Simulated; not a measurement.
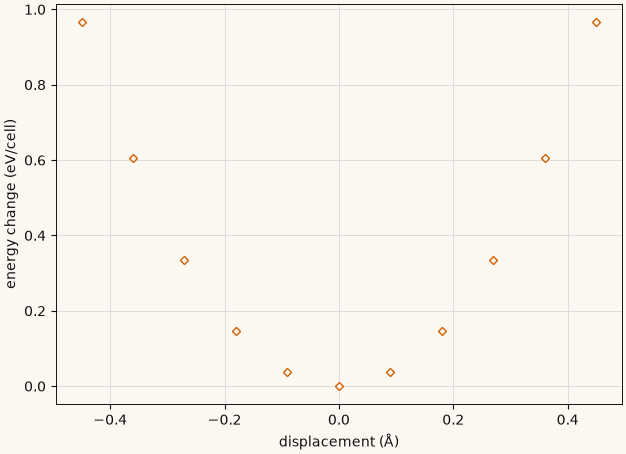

The figure shows the energy change against displacement for Ga₂AsP, space group R3m (No. 160).

The given structure:
```xyz
4
Lattice="1.9651 1.1346 6.4173 -1.9651 1.1346 6.4173 0.0000 -2.2691 6.4173" Properties=species:S:1:pos:R:3 pbc="T T T"
Ga    0.0000    0.0000   19.2047
Ga    0.0000    0.0000    9.6739
P     0.0000    0.0000   12.0328
As    0.0000    0.0000    2.4052
```

Computed with an electronic-structure code: one atom of a crystal moved along a line, all else fixed, by plane-wave density functional theory with PAW datasets, free energies less that of the undisturbed cell, pressure positive in compression; scalar-relativistic. Level: r2SCAN, no spin polarisation.

| setting | value |
| --- | --- |
| wave cutoff | 500 eV |
| k mesh | 12×12×12 |
| occupations | Gaussian |
| smearing width | 0.05 eV |
| k shift | (0, 0, 0) (mesh steps) |
| start | as given |
| moved atom | 1 |
| direction | (1, 0, 0) (Cartesian unit vector) |

The points at displacement −0.36, −0.18, 0.09, 0.27 and 0.45 follow from computed ones by symmetry.

From this curve and the settings, what does the calculation give for the force along the direction (sum over moved atoms), pressure and gap on the k mesh at the same points?

The force along the direction (sum over moved atoms) falls from 4.54 eV/Å at displacement −0.45 Å to −4.54 eV/Å at 0.45 Å, and changes sign near 0.00 Å. The pressure goes from 3.715 GPa at displacement −0.45 Å to 3.715 GPa at 0.45 Å, not monotonically, with a low of 0.021 GPa at 0.00 Å. The gap on the k mesh stays open and runs from 0.540 eV at displacement −0.45 Å to 0.540 eV at 0.45 Å, with its largest value, 1.462 eV, at 0.00 Å.

```csv
displacement (Å),force along the direction (sum over moved atoms) (eV/Å),pressure (GPa),gap on the k mesh (eV)
-0.45,4.54,3.715,0.540
-0.36,3.49,2.336,0.710
-0.27,2.54,1.301,0.918
-0.18,1.65,0.583,1.147
-0.09,0.81,0.161,1.370
0.00,0.00,0.021,1.462
0.09,-0.81,0.161,1.370
0.18,-1.65,0.583,1.147
0.27,-2.54,1.301,0.918
0.36,-3.49,2.336,0.710
0.45,-4.54,3.715,0.540
```

Note: reference crystal is not relaxed.

Cost: 5 of the runs behind this (r2SCAN single point; inputs of 4 atoms) took 2.9 to 3.3 min of wall time each (median 3.2 min), on 2 threads of Arm Neoverse V2. Launch command: `dft run input.yaml --threads 2 --pin off --max-ram 5120MiB --backend cpu --events-out ev --progress --plain --runs-dir out`. The hosts were shared with other jobs. The program was a development build.
